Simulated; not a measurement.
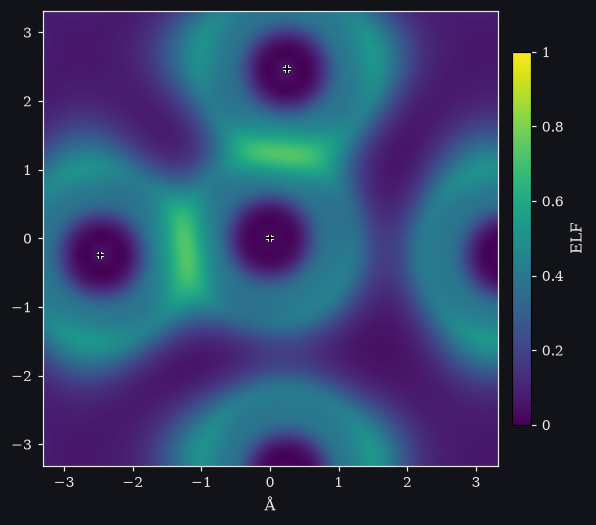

The electron localisation function on a plane through atoms (crosses mark nuclei in the plane).

These are results of DFT PBEsol, scalar-relativistic, plane waves, PAW, not measurements.

Candidates:
A. Rh, a = 2.69 Å, b = 2.69 Å, c = 4.33 Å, α = 90.00°, β = 90.00°, γ = 120.00°. Space group P6₃/mmc; a cell that goes back to a database of computed crystals (as listed there, or changed since), not necessarily the ambient phase; computed without spin polarisation.
B. Sc₂Al, a = 4.85 Å, b = 4.85 Å, c = 6.09 Å, α = 90.00°, β = 90.00°, γ = 120.00°. Space group P6₃/mmc; a cell that goes back to a database of computed crystals (as listed there, or changed since), not necessarily the ambient phase.
C. Ge, a = 5.92 Å, b = 5.92 Å, c = 6.97 Å, α = 90.00°, β = 90.00°, γ = 90.00°. Space group P4₃2₁2.

Which candidate gave the map?

Answer. Candidate C: Ge on the (001) plane of the conventional cell, which holds Ge. Ge–Ge (2.48 Å): the ELF peaks at about 0.75 between the atoms.

Run times: 3 timed runs behind this (PBEsol cell relaxation; inputs of 2 to 12 atoms) took 11 to 85 s of wall time each, on 1 to 4 threads of various AMD EPYC, Arm Neoverse and Intel Xeon processors. The hosts were shared with other jobs. The program was a development build.
